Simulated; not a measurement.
System: GaP, space group F-43m (No. 216).

Input of the run:
```
crystal:
  lattice:
    - [0.0, 2.6897133768, 2.6897133768]
    - [2.6897133768, 0.0, 2.6897133768]
    - [2.6897133768, 2.6897133768, 0.0]
  atoms:
    - { symbol: Ga, position: [0.0, 0.0, 0.0] }
    - { symbol: P, position: [0.75, 0.75, 0.75] }
basis:
  ecutwfc: 420
kpoints:
  mp_grid: { grid: [10, 10, 10] }
hamiltonian:
  xc: pbesol
scf:
  occupations: { method: fixed }
output:
  forces: true
  stress: true
  eigenvalues: true
  polarization: {}
elastic:
  mode: relaxed_ion
  stencil: two_point
```

Run as:
```bash
dft run input.yaml --threads 1 --pin off --max-ram 3072MiB --backend cpu --events-out ev --progress --plain --runs-dir out
```

How it was computed, with an electronic-structure code: proper piezoelectric stress tensor of an insulator from Berry phases at small strains, Voigt columns xx yy zz yz xz xy, Cartesian axes of the cell vectors; plane waves with PAW datasets, Γ-centred k mesh. Level: PBEsol, no spin polarisation.

wave cutoff 420 eV; k mesh 10×10×10; occupations fixed; pressure 3 GPa; ions relaxed; strain amplitude 0.002.

Predict the piezoelectric tensor e in Voigt notation.

The largest components, equal in size at 0.041 C/m², are e14, e25 and e36. Three components exceed 1 % of the largest: e14 = 0.041, e25 = 0.041, e36 = 0.041 C/m².

|  | xx | yy | zz | yz | xz | xy |
| --- | --- | --- | --- | --- | --- | --- |
| x | 0.000 | 0.000 | 0.000 | 0.041 | 0.000 | 0.000 |
| y | 0.000 | 0.000 | 0.000 | 0.000 | 0.041 | 0.000 |
| z | 0.000 | 0.000 | 0.000 | 0.000 | 0.000 | 0.041 |

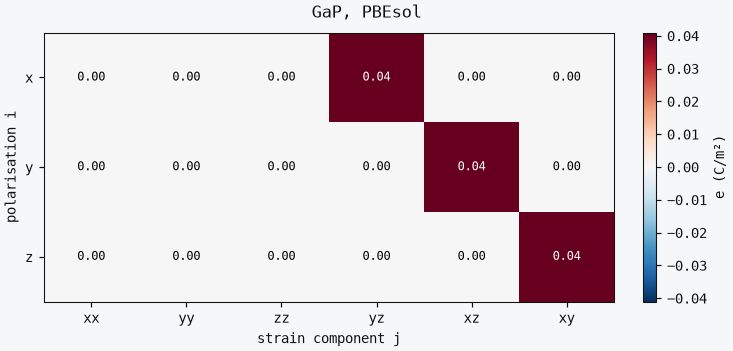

Timing: the PBEsol elastic-constant run behind this (2 atoms in its input) took 58 s (wall time) on one thread of Intel Xeon 6975P-C (Granite Rapids), with a peak memory of 0.56 GiB. The host was shared with other jobs. The program was a development build.
